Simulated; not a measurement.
# A point defect in BaTiO3: what the electrons do

Supercell: a = 7.97 Å, b = 8.04 Å, c = 8.04 Å, α = 89.83°, β = 90.00°, γ = 90.00°.

The calculation used DFT PBE, scalar-relativistic, plane waves, PAW.

Core electrons are frozen (PAW), so the maps are meaningful between the atoms, not at the nuclei.

### 1. The defect

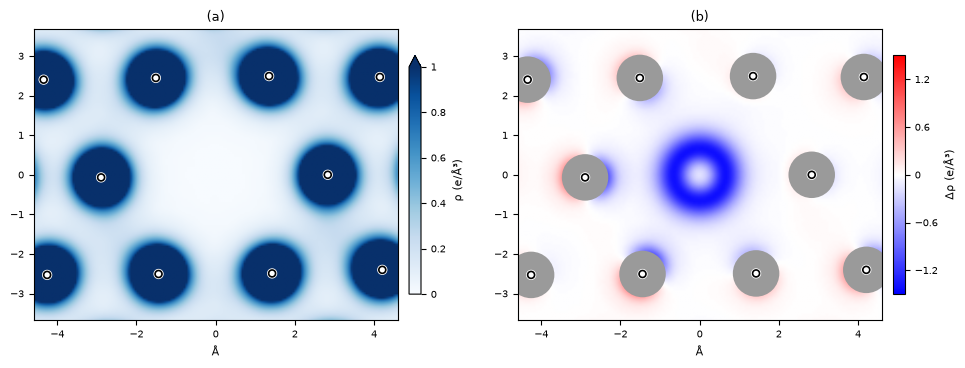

A point defect in BaTiO3, in a 40-site supercell (relaxed): (a) valence pseudo-density and (b) its difference from the perfect crystal, on a plane through the defect site (centre) and two of its neighbours; periodic copies of the defect may show near the edges. Circles mark nuclei; grey discs cover the cores in (b).

Host space group Amm2; k mesh 2×2×2, Gaussian smearing of 0.05 eV; spin-polarised. Periodic copies of the defect are only 8.0 Å apart, so its states may overlap. The defect started at one place with small seeded moments; other sites and spin states weren't tried.

Question: Which defect is it: a barium vacancy, a titanium vacancy or an oxygen vacancy?

Answer: A barium vacancy: the site holds no atom, and the density that its bonds or shells gave is missing. Counted by group (filled d shells left out), the cell holds 2 valence electrons fewer than the perfect one.

### 2. Spin

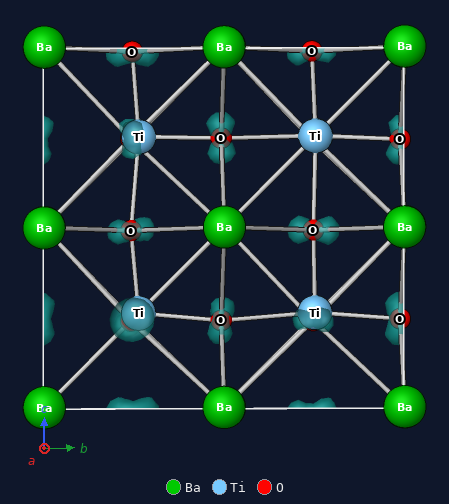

A barium vacancy in BaTiO3 (40-site supercell, relaxed). Spin density (up less down): teal surfaces at +0.03, none at −0.03 e/Å³, in the supercell (defect at the centre) seen along the a axis.

Question: What does the spin density show?

Answer: The supercell carries 0.7 μB, not a whole number, so levels are partly filled under the smearing.
- The unpaired spin is spread over 22 of the cell's 24 O atoms, so it isn't localised in this cell: about 50 % lies on the twelve atoms within 3.0 Å of the site, out of 39.
- Shares are sums over atomic cells sized by the Bader volumes.
- The cell has no gap at its Fermi level, so the moment rests on partly filled levels; PBE's spreading of carriers and the small cell can cause this, and an isolated defect may keep a whole moment.
- Semilocal functionals spread out holes in oxides and halides, where they can trap themselves on one or two anions.

### 3. States near the Fermi level

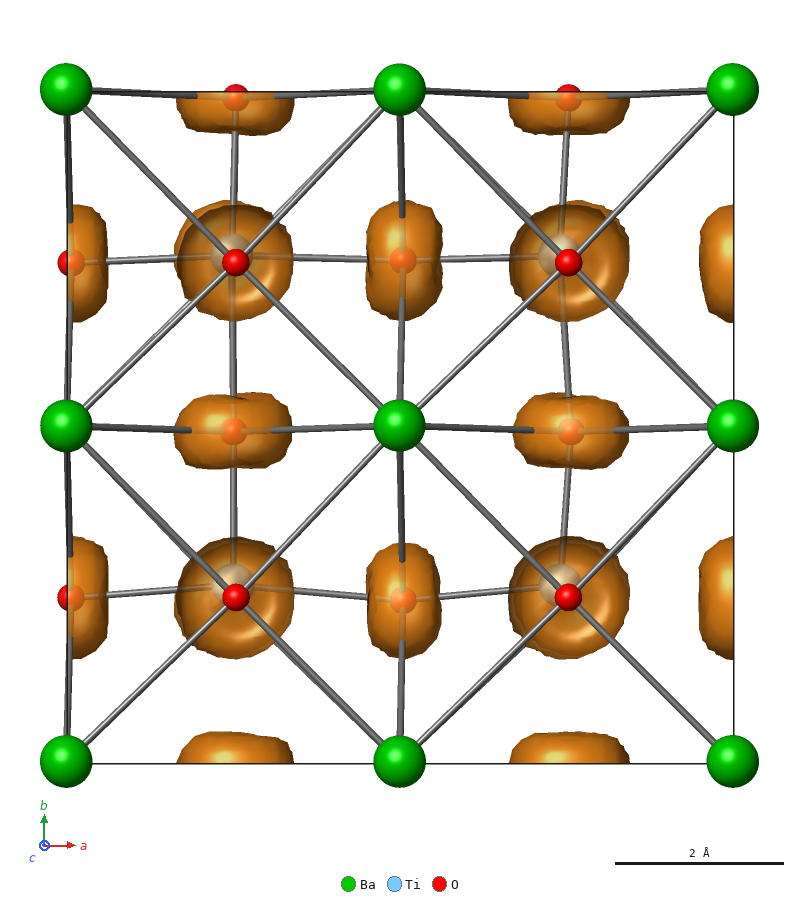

A barium vacancy in BaTiO3 (40-site supercell, relaxed). Density of the Kohn–Sham states between −0.25 and +0.25 eV from the Fermi level, scaled to one electron: orange surface at 0.01 1/Å³, in the supercell (defect at the centre) seen along the c axis.

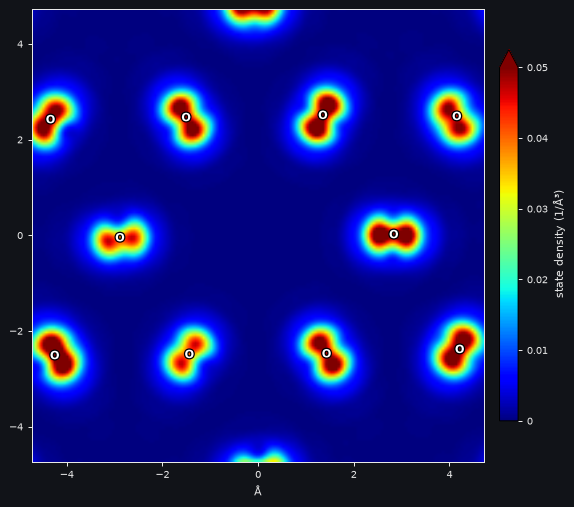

The same field as a map on a plane through the defect site (centre) and two of its neighbours; periodic copies of the defect may show near the edges.

Question: Is this a localised defect state, and where does it sit?

Answer: The summed density of these states is spread over much of the cell: about 45 % lies on the twelve atoms within 3.0 Å of the site, out of 39. Shares are sums over atomic cells sized by the Bader volumes. Projected on a minimal set of atomic orbitals, a measure other than the cells, its character is O 2p (over 95 %). The window holds 3.0 one-electron states a cell. The perfect supercell's gap on this k mesh is 1.9 eV (semilocal functionals narrow gaps, and a coarse mesh can miss the band edges). The defect cell has no gap at its Fermi level, and these states belong to a host band.

### 4. Changing the charge

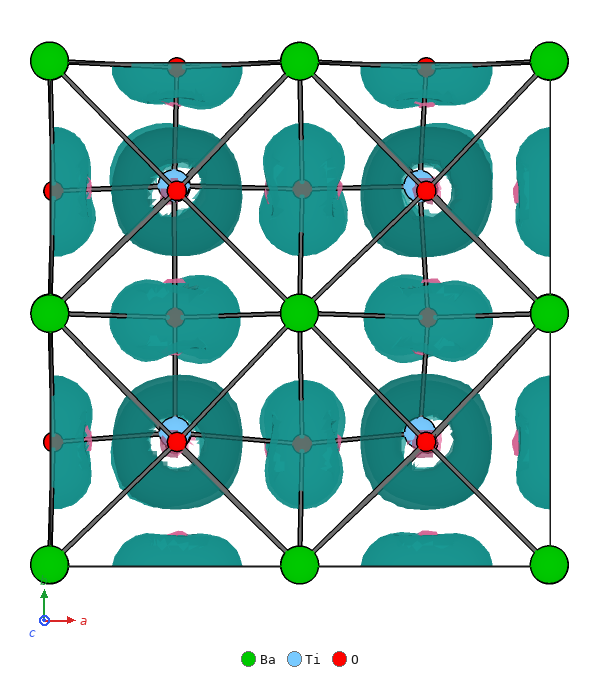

A barium vacancy in BaTiO3 (40-site supercell, charge −1 at the neutral defect's positions). Change of density from the neutral defect, for each electron added, positive where density is gained: teal surfaces at +0.003 and pink ones at −0.003 1/Å³, in the supercell (defect at the centre) seen along the c axis (the regions close to the nuclei are left out). Cores are masked to 1.0 Å (Ba), 1.0 Å (Ti) and 0.6 Å (O).

Host space group Amm2; k mesh 2×2×2, Gaussian smearing of 0.05 eV; spin-polarised; the charge is compensated by a uniform background, with no correction for the cell's size. Periodic copies of the defect are only 8.0 Å apart, so its states may overlap. The defect started at one place with small seeded moments; other sites and spin states weren't tried.

Question: Where does the charge come from or go?

Answer: The map is the change of the whole density, so it holds the host's screening as well as the carrier: under 10 % of it stands above the even share that like atoms far from the site hold, and about 40 % lies on the twelve atoms within 3.0 Å of the site, out of 39.
- Shares are sums over atomic cells sized by the Bader volumes.
- The moment goes from 0.7 to 0.9 μB; a value that isn't whole means levels partly filled under the smearing.
- The charged cell has no gap at its Fermi level and the moment changes by less than the charge: the charge is exchanged largely with partly filled bands or levels, so in this small cell it isn't a clean charge state of the defect, whatever the isolated defect does.
- The neutral cell has no gap at its Fermi level: its highest electrons sit in a partly filled band, so moments needn't be whole; PBE's narrow gaps, its spreading of carriers and the small cell can add to this.

Cost: 5 timed runs behind this (inputs of 39 to 40 atoms) needed 5.7 s to 2.3 min of wall time each (median 1.7 min), on 4 threads of Intel Xeon 6975P-C (Granite Rapids). Launch command: `dft run input.yaml --threads 4 --pin off --max-ram 10240MiB --backend cpu --events-out ev --progress --plain --runs-dir out`. The machines were shared, so the times are rough. The program was a development build.
